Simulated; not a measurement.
A series of calculations on Li

Part 1: A change

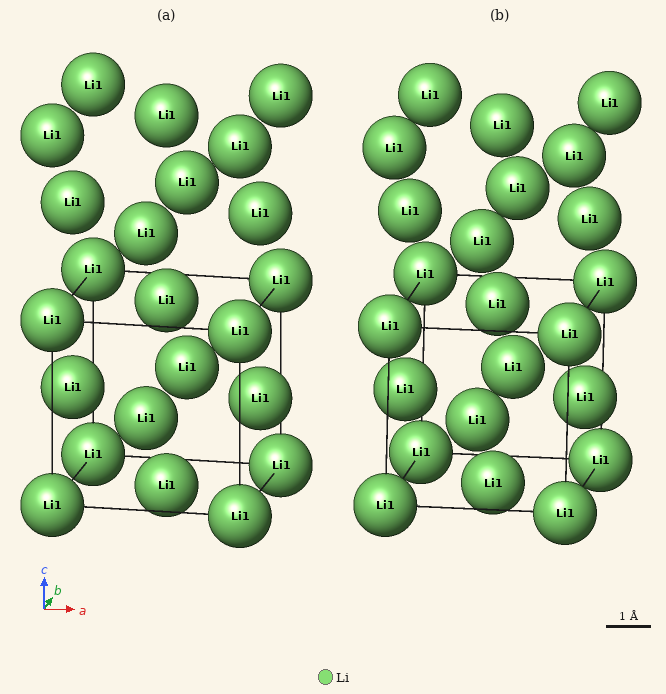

Left: a symmetric starting cell of Li. Right: the same structure after one change, at the same scale. Style: spheres-only. Shown: the conventional cell (4 times the calculation's cell), repeated 1 × 1 × 2 with one cell outlined, slightly off an axis. Lengths and directions refer to the drawn axes.

The calculation used an electronic-structure code, DFT PBE, scalar-relativistic, plane waves, PAW. (plane-wave cutoff 420 eV; k-point mesh 15 × 15 × 16; occupations gaussian; smearing width 0.1 eV; no spin polarisation)

Question: Which change leads from the left to the right?

Answer: The cell is strained by −7.8 % along [1 1 −1] and −1.8 % across it (volume −11.0 %), the atoms keeping their fractional coordinates. No relaxation follows. The starting cell wasn't computed here and needn't be at equilibrium, so pressure and forces aren't due to the change alone.

Question: What does the change do?

Answer: The pressure is 0.9 GPa (not all of it need come from the change, since the unchanged cell can be under pressure at this level too). The principal stresses (compression positive) are 1.7 GPa along [1 1 −1] and 0.6 GPa across it. All forces vanish by symmetry. Near-neighbour distances before and after: Li–Li 3.114 → 2.936 to 3.059 Å. The space group (tolerance 0.01 Å) goes from Fm-3m (No. 225) to R-3m (No. 166).

Part 2: A change

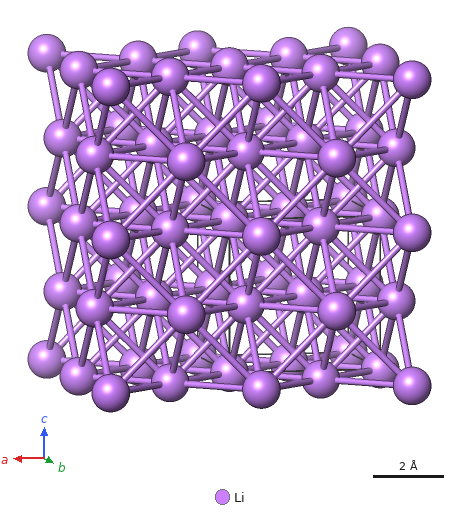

Reference structure: a symmetric starting cell of Li. A ball-and-stick model of the conventional cell (4 times the calculation's cell), repeated 2 × 2 × 2 with one cell outlined, seen from a free direction. Lengths and directions refer to the drawn axes.

The calculation used DFT PBE, scalar-relativistic, plane waves, PAW. Set-up: plane-wave cutoff 420 eV; k-point mesh 16 × 16 × 16; occupations gaussian; smearing width 0.1 eV; no spin polarisation.

The variant: All lengths are scaled by −1.8 % (volume −5.2 %), the atoms keeping their fractional coordinates. No relaxation follows. The starting cell wasn't computed here and needn't be at equilibrium, so pressure and forces aren't due to the change alone.

### Predict the response.

Some distances before and after: Li–Li 3.114 → 3.059 Å. The space group stays Fm-3m (No. 225). The pressure is 0.0 GPa (not all of it need come from the change, since the unchanged cell can be under pressure at this level too). All forces vanish by symmetry.

The changed structure in the same view:

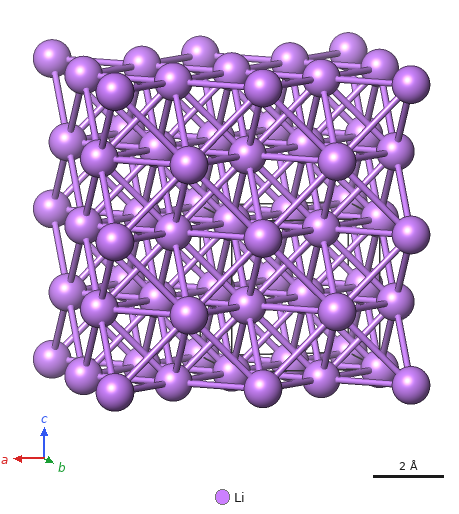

Part 3: Scan

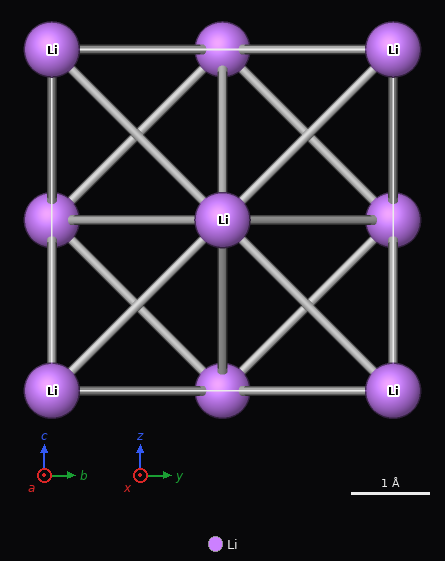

A scan of solid Li (Fm-3m): the ratio of the cell's length along z to its lengths across, counted as 1 for the reference, is changed at fixed volume (a tetragonal or Bain path), with the atoms kept at their fractional coordinates. x, y and z are the Cartesian axes of the input. The picture shows the reference cell. The picture is a ball-and-stick view of the conventional cell (4 times the calculation's cell), seen along the a axis. Lengths and directions refer to the drawn axes.

Theory: DFT PBE+D3(BJ), scalar-relativistic, plane waves, PAW. (plane-wave cutoff 420 eV; k-point mesh 20 × 20 × 20; occupations gaussian; smearing width 0.15 eV; no spin polarisation). Energies (free energies at the smearing named) are counted from the cell as listed in its source, which wasn't relaxed.

```
Li
1.0
     0.00000    2.20200    2.20200
     2.20200    0.00000    2.20200
     2.20200    2.20200    0.00000
Li
1
Direct
  0.00000 0.00000 0.00000
```

**Give the energy at each point (the relative ratio: 0.707, 0.780, 0.850, 0.920, 1.000, 1.100, 1.200, 1.300, 1.414).**

```
axial ratio over its reference value  ΔE (meV/atom)
                               0.707            1.4
                               0.780            1.4
                               0.850            1.3
                               0.920            0.7
                               1.000            0.0
                               1.100            2.2
                               1.200           10.4
                               1.300           25.1
                               1.414           53.8
```

Of the computed points the lowest is at the relative ratio 1.00, 0.0 meV/atom. At the ends of the scan the energy is 1.4 meV/atom (0.707) and 53.8 meV/atom (1.414). The unrelaxed reference is under a pressure of −1.9 GPa. The distortion takes the space group from Fm-3m to I4/mmm, except for Im-3m at 0.707. At the relative ratio 1.414 the cell of the drawing goes a 4.404 → 3.924 Å, b 4.404 → 3.924 Å, c 4.404 → 5.548 Å.

Wall-clock times, where recorded: PBE+D3(BJ) single point (9 runs), 1.7 to 5.3 s each; PBE single point (2 runs), 1.1 to 7.1 s each. They ran on one thread (processor not recorded). Launch command of the longest: `dft run input.yaml --threads 1 --pin off --max-ram 1331MiB --backend cpu --events-out ev --progress --plain --runs-dir out`. The times give a sense of scale, and aren't a controlled comparison. The program was a development build.
